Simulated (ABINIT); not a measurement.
**Run report: BAs, geometry relaxation (part 2 of 2)**

Continued. System: BAs (F-43m, 2 atoms in the cell). Method: Kohn-Sham DFT of a periodic cell, PBE, PseudoDojo NC SR PBE v0.4.1 standard, no spin polarisation (ABINIT 10.8.3); cutoff 1142.88 eV, 8×8×8 k-mesh, fermi-dirac of 0.05 eV. The structure derives from an entry of the Crystallography Open Database.

Geometry of the input (Å; fractional positions):
```
0.0000  2.3885  2.3885
2.3885  0.0000  2.3885
2.3885  2.3885  0.0000
As 0.7500  0.7500  0.7500
B  0.0000  0.0000  0.0000
```

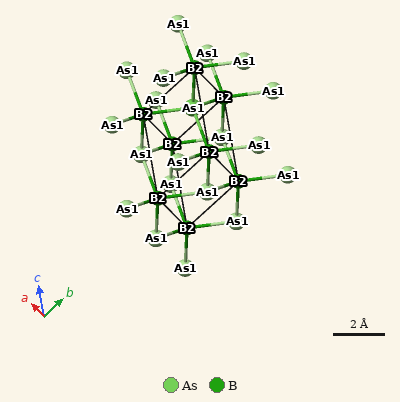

Figure 1. The geometry at step 2 of the log (ball-and-stick view of the cell of the calculation, seen at an oblique angle; neighbours outside the cell are drawn fainter; atoms are numbered from 1 in the order of the input).

**Output, continued**
```
--- !ResultsGS
iteration_state: {dtset: 1, itime: 2, icycle: 1, }
comment   : Summary of ground state results
lattice_vectors:
- [  0.0000000,   4.5262960,   4.5262960, ]
- [  4.5262960,   0.0000000,   4.5262960, ]
- [  4.5262960,   4.5262960,   0.0000000, ]
lattice_lengths: [   6.40115,    6.40115,    6.40115, ]
lattice_angles: [ 60.000,  60.000,  60.000, ] # degrees, (23, 13, 12)
lattice_volume:   1.8546368E+02
convergence: {deltae:  2.544E-12, res2:  8.650E-14, residm:  2.207E-08, diffor: null, }
etotal    :  -1.09009475E+02
entropy   :   0.00000000E+00
fermie    :   2.59428522E-01
cartesian_stress_tensor: # hartree/bohr^3
- [ -5.35808883E-05,   0.00000000E+00,   0.00000000E+00, ]
- [  0.00000000E+00,  -5.35808883E-05,   0.00000000E+00, ]
- [  0.00000000E+00,   0.00000000E+00,  -5.35808883E-05, ]
pressure_GPa:   1.5764E+00
xred      :
- [  7.5000E-01,   7.5000E-01,   7.5000E-01, As]
- [  7.7443E-32,   7.7443E-32,  -1.2907E-31,  B]
cartesian_forces: # hartree/bohr
- [ -1.18977866E-28,  -1.18977866E-28,   3.56933599E-28, ]
- [  1.18977866E-28,   1.18977866E-28,  -3.56933599E-28, ]
force_length_stats: {min:   3.94604941E-28, max:   3.94604941E-28, mean:   3.94604941E-28, }
...

 Integrated electronic density in atomic spheres:
 ------------------------------------------------
 Atom  Sphere_radius  Integrated_density
    1        2.00000         12.44275405
    2        2.00000          2.51889156

---OUTPUT-----------------------------------------------------------------------

 Cartesian coordinates (xcart) [bohr]
  6.78944406040048E+00  6.78944406040048E+00  6.78944406040048E+00
 -2.33686648614017E-31 -2.33686648614017E-31  7.01059945842052E-31
 Reduced coordinates (xred)
  7.50000000000000E-01  7.50000000000000E-01  7.50000000000000E-01
  7.74430063351202E-32  7.74430063351202E-32 -1.29071677225200E-31
 Cartesian forces (fcart) [Ha/bohr]; max,rms= 3.56934E-28 2.27825E-28 (free atoms)
 -1.18977866193461E-28 -1.18977866193461E-28  3.56933598580383E-28
  1.18977866193461E-28  1.18977866193461E-28 -3.56933598580383E-28
 Gradient of E wrt nuclear positions in reduced coordinates (gred)
 -1.07705808926175E-27 -1.07705808926175E-27  1.07705808926175E-27
  1.07705808926175E-27  1.07705808926175E-27 -1.07705808926175E-27
 Scale of Primitive Cell (acell) [bohr]
  6.40114924746121E+00  6.40114924746121E+00  6.40114924746121E+00
 Real space primitive translations (rprimd) [bohr]
  0.00000000000000E+00  4.52629604026699E+00  4.52629604026699E+00
  4.52629604026699E+00  0.00000000000000E+00  4.52629604026699E+00
  4.52629604026699E+00  4.52629604026699E+00  0.00000000000000E+00
 Unitary Cell Volume (ucvol) [Bohr^3]=  1.85463675265713E+02
 Angles (23,13,12)= [degrees]
  6.00000000000000E+01  6.00000000000000E+01  6.00000000000000E+01
 Lengths [Bohr]
  6.40114924746121E+00  6.40114924746121E+00  6.40114924746121E+00
 Stress tensor in cartesian coordinates (strten) [Ha/bohr^3]
 -5.35808883153355E-05  0.00000000000000E+00  0.00000000000000E+00
  0.00000000000000E+00 -5.35808883153355E-05  0.00000000000000E+00
  0.00000000000000E+00  0.00000000000000E+00 -5.35808883153389E-05
 Total energy (etotal) [Ha]= -1.09009474910312E+02

 Difference of energy with previous step (new-old):
           Absolute (Ha)=-1.14286E-04
           Relative     =-1.04840E-06

--- Iteration: ( 3/50) Internal Cycle: (1/1)
--------------------------------------------------------------------------------

---SELF-CONSISTENT-FIELD CONVERGENCE--------------------------------------------

--- !BeginCycle
iteration_state: {dtset: 1, itime: 3, icycle: 1, }
solver: {iscf: 7, nstep: 80, nline: 4, wfoptalg: 0, }
tolerances: {tolvrs: 1.00E-12, }
...

     iter   Etot(hartree)      deltaE(h)  residm     vres2
 ETOT  1  -109.00664695630    -1.090E+02 2.773E-05 3.970E+01
 ETOT  2  -109.00895810762    -2.311E-03 2.618E-05 6.453E+00
 ETOT  3  -109.00951972937    -5.616E-04 2.960E-05 1.915E-01
 ETOT  4  -109.00953248557    -1.276E-05 1.049E-05 6.344E-03
 ETOT  5  -109.00953278242    -2.968E-07 2.013E-06 1.311E-04
 ETOT  6  -109.00953279219    -9.771E-09 1.564E-06 2.993E-06
 ETOT  7  -109.00953279235    -1.542E-10 3.300E-07 1.301E-07
 ETOT  8  -109.00953279235    -3.325E-12 2.480E-07 2.633E-09
 ETOT  9  -109.00953279235    -1.961E-12 5.353E-08 4.095E-11
 ETOT 10  -109.00953279235     2.558E-12 3.982E-08 1.686E-13

 At SCF step   10       vres2   =  1.69E-13 < tolvrs=  1.00E-12 =>converged.

 Cartesian components of stress tensor (hartree/bohr^3)
  sigma(1 1)= -1.21484156E-06  sigma(3 2)=  0.00000000E+00
  sigma(2 2)= -1.21484156E-06  sigma(3 1)=  0.00000000E+00
  sigma(3 3)= -1.21484156E-06  sigma(2 1)=  0.00000000E+00

--- !ResultsGS
iteration_state: {dtset: 1, itime: 3, icycle: 1, }
comment   : Summary of ground state results
lattice_vectors:
- [  0.0000000,   4.5435843,   4.5435843, ]
- [  4.5435843,   0.0000000,   4.5435843, ]
- [  4.5435843,   4.5435843,   0.0000000, ]
lattice_lengths: [   6.42560,    6.42560,    6.42560, ]
lattice_angles: [ 60.000,  60.000,  60.000, ] # degrees, (23, 13, 12)
lattice_volume:   1.8759695E+02
convergence: {deltae:  2.558E-12, res2:  1.686E-13, residm:  3.982E-08, diffor: null, }
etotal    :  -1.09009533E+02
entropy   :   0.00000000E+00
fermie    :   2.54888990E-01
cartesian_stress_tensor: # hartree/bohr^3
- [ -1.21484156E-06,   0.00000000E+00,   0.00000000E+00, ]
- [  0.00000000E+00,  -1.21484156E-06,   0.00000000E+00, ]
- [  0.00000000E+00,   0.00000000E+00,  -1.21484156E-06, ]
pressure_GPa:   3.5742E-02
xred      :
- [  7.5000E-01,   7.5000E-01,   7.5000E-01, As]
- [ -9.3612E-29,  -9.3612E-29,   1.5602E-28,  B]
cartesian_forces: # hartree/bohr
- [ -9.25977788E-31,  -9.25977788E-31,   2.77793336E-30, ]
- [  9.25977788E-31,   9.25977788E-31,  -2.77793336E-30, ]
force_length_stats: {min:   3.07112089E-30, max:   3.07112089E-30, mean:   3.07112089E-30, }
...

 Integrated electronic density in atomic spheres:
 ------------------------------------------------
 Atom  Sphere_radius  Integrated_density
    1        2.00000         12.41539260
    2        2.00000          2.50356964

---OUTPUT-----------------------------------------------------------------------

 Cartesian coordinates (xcart) [bohr]
  6.81537648535514E+00  6.81537648535514E+00  6.81537648535514E+00
  2.83557038741460E-28  2.83557038741460E-28 -8.50671116224379E-28
 Reduced coordinates (xred)
  7.50000000000000E-01  7.50000000000000E-01  7.50000000000000E-01
 -9.36123394707870E-29 -9.36123394707870E-29  1.56020565784645E-28
 Cartesian forces (fcart) [Ha/bohr]; max,rms= 2.77793E-30 1.77311E-30 (free atoms)
 -9.25977787922488E-31 -9.25977787922488E-31  2.77793336376746E-30
  9.25977787922488E-31  9.25977787922488E-31 -2.77793336376746E-30
 Gradient of E wrt nuclear positions in reduced coordinates (gred)
 -8.41451632235746E-30 -8.41451632235746E-30  8.41451632235746E-30
  8.41451632235746E-30  8.41451632235746E-30 -8.41451632235746E-30
 Scale of Primitive Cell (acell) [bohr]
  6.42559857217861E+00  6.42559857217861E+00  6.42559857217861E+00
 Real space primitive translations (rprimd) [bohr]
  0.00000000000000E+00  4.54358432357009E+00  4.54358432357009E+00
  4.54358432357009E+00  0.00000000000000E+00  4.54358432357009E+00
  4.54358432357009E+00  4.54358432357009E+00  0.00000000000000E+00
 Unitary Cell Volume (ucvol) [Bohr^3]=  1.87596949916790E+02
 Angles (23,13,12)= [degrees]
  6.00000000000000E+01  6.00000000000000E+01  6.00000000000000E+01
 Lengths [Bohr]
  6.42559857217861E+00  6.42559857217861E+00  6.42559857217861E+00
 Stress tensor in cartesian coordinates (strten) [Ha/bohr^3]
 -1.21484156400190E-06  0.00000000000000E+00  0.00000000000000E+00
  0.00000000000000E+00 -1.21484156400190E-06  0.00000000000000E+00
  0.00000000000000E+00  0.00000000000000E+00 -1.21484156400190E-06
 Total energy (etotal) [Ha]= -1.09009532792352E+02

 Difference of energy with previous step (new-old):
           Absolute (Ha)=-5.78820E-05
           Relative     =-5.30982E-07

--- Iteration: ( 4/50) Internal Cycle: (1/1)
--------------------------------------------------------------------------------

---SELF-CONSISTENT-FIELD CONVERGENCE--------------------------------------------

--- !BeginCycle
iteration_state: {dtset: 1, itime: 4, icycle: 1, }
solver: {iscf: 7, nstep: 80, nline: 4, wfoptalg: 0, }
tolerances: {tolvrs: 1.00E-12, }
...

     iter   Etot(hartree)      deltaE(h)  residm     vres2
 ETOT  1  -109.00953123194    -1.090E+02 1.929E-08 2.176E-02
 ETOT  2  -109.00953249925    -1.267E-06 2.717E-08 3.620E-03
 ETOT  3  -109.00953281547    -3.162E-07 1.628E-08 1.052E-04
 ETOT  4  -109.00953282247    -7.001E-09 5.746E-09 3.397E-06
 ETOT  5  -109.00953282262    -1.532E-10 1.083E-09 6.953E-08
 ETOT  6  -109.00953282263    -5.727E-12 7.722E-10 1.632E-09
 ETOT  7  -109.00953282262     3.354E-12 1.720E-10 7.627E-11
 ETOT  8  -109.00953282262    -7.674E-13 1.245E-10 1.511E-12
 ETOT  9  -109.00953282263    -4.363E-12 2.679E-11 3.239E-14

 At SCF step    9       vres2   =  3.24E-14 < tolvrs=  1.00E-12 =>converged.

 Cartesian components of stress tensor (hartree/bohr^3)
  sigma(1 1)= -1.73233573E-08  sigma(3 2)=  0.00000000E+00
  sigma(2 2)= -1.73233573E-08  sigma(3 1)=  0.00000000E+00
  sigma(3 3)= -1.73233573E-08  sigma(2 1)=  0.00000000E+00

--- !ResultsGS
iteration_state: {dtset: 1, itime: 4, icycle: 1, }
comment   : Summary of ground state results
lattice_vectors:
- [  0.0000000,   4.5439901,   4.5439901, ]
- [  4.5439901,   0.0000000,   4.5439901, ]
- [  4.5439901,   4.5439901,   0.0000000, ]
lattice_lengths: [   6.42617,    6.42617,    6.42617, ]
lattice_angles: [ 60.000,  60.000,  60.000, ] # degrees, (23, 13, 12)
lattice_volume:   1.8764722E+02
convergence: {deltae: -4.363E-12, res2:  3.239E-14, residm:  2.679E-11, diffor: null, }
etotal    :  -1.09009533E+02
entropy   :   0.00000000E+00
fermie    :   2.54783162E-01
cartesian_stress_tensor: # hartree/bohr^3
- [ -1.73233573E-08,   0.00000000E+00,   0.00000000E+00, ]
- [  0.00000000E+00,  -1.73233573E-08,   0.00000000E+00, ]
- [  0.00000000E+00,   0.00000000E+00,  -1.73233573E-08, ]
pressure_GPa:   5.0967E-04
xred      :
- [  7.5000E-01,   7.5000E-01,   7.5000E-01, As]
- [ -9.5198E-29,  -9.5198E-29,   1.5866E-28,  B]
cartesian_forces: # hartree/bohr
- [  1.17588677E-28,   1.17588677E-28,  -3.52766031E-28, ]
- [ -1.17588677E-28,  -1.17588677E-28,   3.52766031E-28, ]
force_length_stats: {min:   3.89997521E-28, max:   3.89997521E-28, mean:   3.89997521E-28, }
...

 Integrated electronic density in atomic spheres:
 ------------------------------------------------
 Atom  Sphere_radius  Integrated_density
    1        2.00000         12.41580029
    2        2.00000          2.50357858

---OUTPUT-----------------------------------------------------------------------

 Cartesian coordinates (xcart) [bohr]
  6.81598517483889E+00  6.81598517483889E+00  6.81598517483889E+00
  2.88385219025055E-28  2.88385219025055E-28 -8.65155657075164E-28
 Reduced coordinates (xred)
  7.50000000000000E-01  7.50000000000000E-01  7.50000000000000E-01
 -9.51977925658723E-29 -9.51977925658723E-29  1.58662987609787E-28
 Cartesian forces (fcart) [Ha/bohr]; max,rms= 3.52766E-28 2.25165E-28 (free atoms)
  1.17588677079758E-28  1.17588677079758E-28 -3.52766031239274E-28
 -1.17588677079758E-28 -1.17588677079758E-28  3.52766031239274E-28
 Gradient of E wrt nuclear positions in reduced coordinates (gred)
  1.06864357293940E-27  1.06864357293940E-27 -1.06864357293940E-27
 -1.06864357293940E-27 -1.06864357293940E-27  1.06864357293940E-27
 Scale of Primitive Cell (acell) [bohr]
  6.42617245012741E+00  6.42617245012741E+00  6.42617245012741E+00
 Real space primitive translations (rprimd) [bohr]
  0.00000000000000E+00  4.54399011655926E+00  4.54399011655926E+00
  4.54399011655926E+00  0.00000000000000E+00  4.54399011655926E+00
  4.54399011655926E+00  4.54399011655926E+00  0.00000000000000E+00
 Unitary Cell Volume (ucvol) [Bohr^3]=  1.87647217934752E+02
 Angles (23,13,12)= [degrees]
  6.00000000000000E+01  6.00000000000000E+01  6.00000000000000E+01
 Lengths [Bohr]
  6.42617245012741E+00  6.42617245012741E+00  6.42617245012741E+00
 Stress tensor in cartesian coordinates (strten) [Ha/bohr^3]
 -1.73233573319553E-08  0.00000000000000E+00  0.00000000000000E+00
  0.00000000000000E+00 -1.73233573388942E-08  0.00000000000000E+00
  0.00000000000000E+00  0.00000000000000E+00 -1.73233573354248E-08
 Total energy (etotal) [Ha]= -1.09009532822629E+02

 Difference of energy with previous step (new-old):
           Absolute (Ha)=-3.02775E-08
           Relative     =-2.77751E-10

 At Broyd/MD step   4, gradients are converged :
  max grad (force/stress) = 1.7323E-06 < tolmxf= 2.0000E-05 ha/bohr (free atoms)

================================================================================

 ----iterations are completed or convergence reached----

 Mean square residual over all n,k,spin=   13.937E-14; max=  26.789E-12
 reduced coordinates (array xred) for    2 atoms
       0.750000000000      0.750000000000      0.750000000000
      -0.000000000000     -0.000000000000      0.000000000000
 rms dE/dt=  1.5232E-27; max dE/dt=  2.1541E-27; dE/dt below (all hartree)
    1       0.000000000000      0.000000000000     -0.000000000000
    2       0.000000000000      0.000000000000     -0.000000000000

 cartesian coordinates (angstrom) at end:
    1      3.60686402193050     3.60686402193050     3.60686402193050
    2      0.00000000000000     0.00000000000000    -0.00000000000000

 cartesian forces (hartree/bohr) at end:
    1      0.00000000000000     0.00000000000000    -0.00000000000000
    2     -0.00000000000000    -0.00000000000000     0.00000000000000
 frms,max,avg= 2.2516517E-28 3.5276603E-28   0.000E+00  0.000E+00  0.000E+00 h/b

 cartesian forces (eV/Angstrom) at end:
    1      0.00000000000000     0.00000000000000    -0.00000000000000
    2     -0.00000000000000    -0.00000000000000     0.00000000000000
 frms,max,avg= 1.1578459E-26 1.8139959E-26   0.000E+00  0.000E+00  0.000E+00 e/A
 length scales=  6.426172450127  6.426172450127  6.426172450127 bohr
              =  3.400584011633  3.400584011633  3.400584011633 angstroms
 Fermi (or HOMO) energy (hartree) =   0.25478   Average Vxc (hartree)=  -0.40806
 Eigenvalues (hartree) for nkpt=  29  k points:
 kpt#   1, nband= 13, wtk=  0.00195, kpt=  0.0000  0.0000  0.0000 (reduced coord)
  -1.08568   -1.08568   -1.08568   -1.08504   -1.08504   -0.32628    0.23288    0.23288
   0.23288    0.35292    0.35292    0.35292    0.39579
      occupation numbers for kpt#   1
   2.00000    2.00000    2.00000    2.00000    2.00000    2.00000    1.99999    1.99999
   1.99999    0.00000    0.00000    0.00000    0.00000
 prteigrs : prtvol=0 or 1, do not print more k-points.

--- !EnergyTerms
iteration_state     : {dtset: 1, itime: 4, icycle: 1, }
comment             : Components of total free energy in Hartree
kinetic             :  7.82725899901968E+01
hartree             :  3.07285682810678E+01
xc                  : -2.49961300228398E+01
Ewald energy        : -6.29970539808404E+01
psp_core            :  3.09811706912707E+00
local_psp           : -8.08019314594099E+01
non_local_psp       : -5.23136926961223E+01
internal            : -1.09009532818821E+02
'-kT*entropy'       : -3.80851323322256E-09
total_energy        : -1.09009532822629E+02
total_energy_eV     : -2.96630050213051E+03
band_energy         : -1.08961388339447E+01
...

 Cartesian components of stress tensor (hartree/bohr^3)
  sigma(1 1)= -1.73233573E-08  sigma(3 2)=  0.00000000E+00
  sigma(2 2)= -1.73233573E-08  sigma(3 1)=  0.00000000E+00
  sigma(3 3)= -1.73233573E-08  sigma(2 1)=  0.00000000E+00

-Cartesian components of stress tensor (GPa)         [Pressure=  5.0967E-04 GPa]
- sigma(1 1)= -5.09670769E-04  sigma(3 2)=  0.00000000E+00
- sigma(2 2)= -5.09670769E-04  sigma(3 1)=  0.00000000E+00
- sigma(3 3)= -5.09670769E-04  sigma(2 1)=  0.00000000E+00

== END DATASET(S) ==============================================================
================================================================================

 -outvars: echo values of variables after computation  --------
            acell      6.4261724501E+00  6.4261724501E+00  6.4261724501E+00 Bohr
           etotal     -1.0900953282E+02
            fcart      1.1758867708E-28  1.1758867708E-28 -3.5276603124E-28
                      -1.1758867708E-28 -1.1758867708E-28  3.5276603124E-28
            rprim      0.0000000000E+00  7.0710678119E-01  7.0710678119E-01
                       7.0710678119E-01  0.0000000000E+00  7.0710678119E-01
                       7.0710678119E-01  7.0710678119E-01  0.0000000000E+00
           strten     -1.7323357332E-08 -1.7323357339E-08 -1.7323357335E-08
                       0.0000000000E+00  0.0000000000E+00  0.0000000000E+00
           xangst      3.6068640219E+00  3.6068640219E+00  3.6068640219E+00
                       1.5260688577E-28  1.5260688577E-28 -4.5782065730E-28
             xred      7.5000000000E-01  7.5000000000E-01  7.5000000000E-01
                      -9.5197792566E-29 -9.5197792566E-29  1.5866298761E-28
 Calculation completed.
```

**Trajectory as extended XYZ (Å, eV, eV/Å), 4 frames, from step=0 to step=3**
```
2
Lattice="0.0000 2.3885 2.3885 2.3885 0.0000 2.3885 2.3885 2.3885 0.0000" Properties=species:S:1:pos:R:3:forces:R:3 step=0 energy=-2966.29582
As    3.5827    3.5827    3.5827    0.0000   0.0000   0.0000
B     0.0000    0.0000    0.0000    0.0000   0.0000   0.0000
2
Lattice="0.0000 2.3952 2.3952 2.3952 0.0000 2.3952 2.3952 2.3952 0.0000" Properties=species:S:1:pos:R:3:forces:R:3 step=1 energy=-2966.29893
As    3.5928    3.5928    3.5928    0.0000   0.0000   0.0000
B     0.0000    0.0000    0.0000    0.0000   0.0000   0.0000
2
Lattice="0.0000 2.4044 2.4044 2.4044 0.0000 2.4044 2.4044 2.4044 0.0000" Properties=species:S:1:pos:R:3:forces:R:3 step=2 energy=-2966.30050
As    3.6065    3.6065    3.6065    0.0000   0.0000   0.0000
B     0.0000    0.0000    0.0000    0.0000   0.0000   0.0000
2
Lattice="0.0000 2.4046 2.4046 2.4046 0.0000 2.4046 2.4046 2.4046 0.0000" Properties=species:S:1:pos:R:3:forces:R:3 step=3 energy=-2966.30050
As    3.6069    3.6069    3.6069    0.0000   0.0000   0.0000
B     0.0000    0.0000    0.0000    0.0000   0.0000   0.0000
```

**Key numbers**

| quantity | value |
| --- | --- |
| outcome | converged |
| space group (tolerance 0.01 Å) | F-43m (216) |
| electrons treated | 18 |
| free energy | −2966.3005 eV |
| Fermi energy | 6.933 eV |
| gap on the k-point mesh | 1.23 eV |
| pressure | 0.00 GPa |
| final volume | 27.81 Å³ |
| largest force (length of the vector) at the end | under 0.001 eV/Å |
| final cell | a = 3.401 Å, b = 3.401 Å, c = 3.401 Å, α = 60.00°, β = 60.00°, γ = 60.00° |
| hardware | 4 threads of Arm Neoverse V1, 24 GiB of memory available, shared host |
